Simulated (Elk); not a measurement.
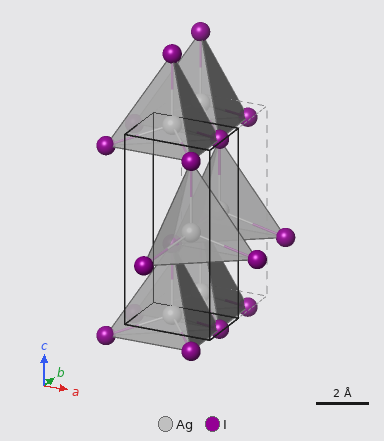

Polyhedral drawing of the structure, looking slightly off an axis. The picture spans 1×2×1 cells, one conventional unit cell being drawn with solid lines. Some neighbours outside the box are added. Cell: a = 4.595 Å, b = 4.595 Å, c = 7.535 Å, α = 90.00°, β = 90.00°, γ = 120.00°.

Describe the arrangement of the atoms.

Formula: AgI. Space group: P6_3mc (No. 186). Lattice: primitive hexagonal. Prototype: wurtzite. Atoms per cell: 4 (2 Ag, 2 I). The polyhedra are AgI4 tetrahedra; they share corners. Around each Ag lie four I in a tetrahedral arrangement at about 2.8 Å. Each I atom has four Ag in a tetrahedral arrangement at about 2.8 Å around it. The bonds build a three-dimensional framework.

Its origin is a structure as deposited in the Crystallography Open Database. The cell was then strained or its atoms displaced on purpose. It went into a calculation with Elk.

Timing: a run of the Elk calculation behind this (4 atoms in its input) took 4.2 min on one thread of Intel Xeon Platinum 8488C (Sapphire Rapids). Command: `OMP_NUM_THREADS=1 elk`. The host was shared with other jobs.
